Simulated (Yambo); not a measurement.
System: CdI2-type PbI2, space group P-3m1 (No. 164), 3 atoms in the cell; a = 4.555 Å, c = 6.977 Å (hexagonal axes). Starting point: PBEsol, PseudoDojo 0.4.1 SR PBEsol standard, no spin polarisation, no spin-orbit coupling, 3×3×4 k mesh, 952 eV cutoff, fixed occupations (Yambo). Many-body step: G0W0 with frequency dependence of W plasmon pole, bands in the response 134, bands in the self-energy 134, cutoff of the response matrix 5 Ry and cutoff of exchange and Vxc 70 Ry.

In PBEsol the smallest gap over these k points is 2.12 eV, with direct gaps of 2.12 eV at A and 3.08 eV at Γ.

What does G0W0 give?

Over the k points that were corrected, the smallest gap goes from 2.12 eV in PBEsol (direct at A) to 2.92 eV in G0W0 (direct at A), a change of +0.80 eV (+38 %). Counted from the valence top, the lowest empty level moves by +0.80 eV at A and +0.82 eV at Γ: a spread of 0.02 eV on a mean of 0.81 eV, so one scissor shift describes this level well. Only one empty level a point was corrected, so a higher one could drop under them. The quasiparticle weight (renormalisation factor) lies between 0.79 and 0.82 for the top filled and first empty levels.

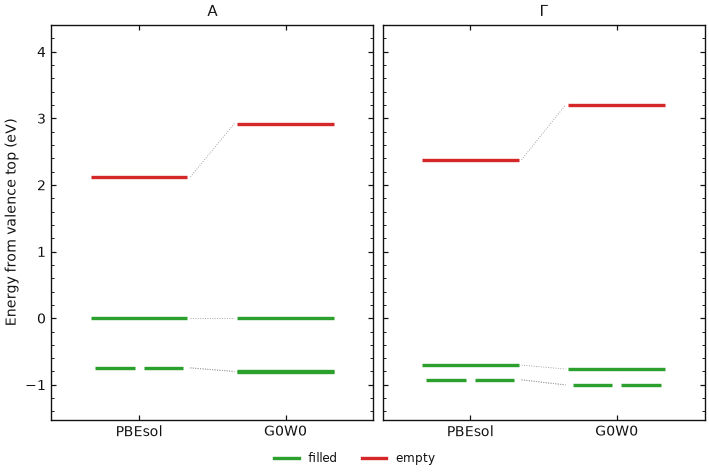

Levels at A and Γ in PBEsol and in G0W0, each set counted from its own valence top. Only the states that were corrected are drawn, so degenerate partners can be missing.

| k point | PBEsol direct gap (eV) | G0W0 direct gap (eV) |
| --- | --- | --- |
| A | 2.12 | 2.92 |
| Γ | 3.08 | 3.96 |

The k mesh is coarse (spacing up to 0.53 Å⁻¹), so the values aren't converged. The potentials hold a filled d shell without the s and p states of that shell, which can shift GW gaps by tenths of an eV, either way. An odd mesh through Γ misses points on the zone boundary, where band edges often lie. Spin-orbit coupling is left out, which matters for Pb and I. Bands, cutoffs and mesh are finite, so these values aren't at the basis limit.

The Yambo run behind this (3 atoms in its input) took 6.4 min of wall time on one thread of Arm Neoverse V1. The host was shared with other jobs. The ground-state run before it isn't counted.
